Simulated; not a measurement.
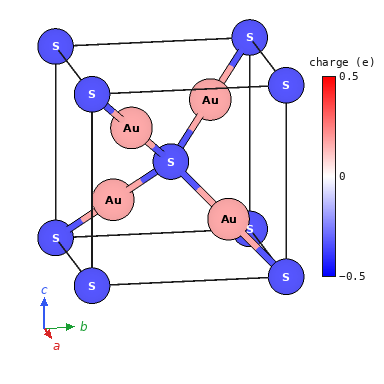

We look at a ball-and-stick model of the crystal slightly off an axis. One simulation cell is outlined, and atoms on its boundary appear in each equivalent place. The atoms of this Au$_{2}$S cell are coloured by their Bader charge.

Electronic-structure method: DFT r2SCAN, scalar-relativistic, plane waves, PAW. Parameters: 500 eV cutoff, k-points on a 6×6×6 grid, Gaussian smearing of 0.02 eV, no spin polarisation.

> Give the charges by element.

Most positive: Au; most negative: S. Charges: about Au +0.2 e; S -0.3 e.

Origin of the cell: a structure as deposited in the Crystallography Open Database. Earlier steps of the study may have refined or changed the cell and positions. It went into a calculation with the program.

Time and hardware: the r2SCAN single point behind this (6 atoms in its input) took 1.9 min (wall time) on one thread of Arm Neoverse V2. The host was shared with other jobs. The program was a development build.
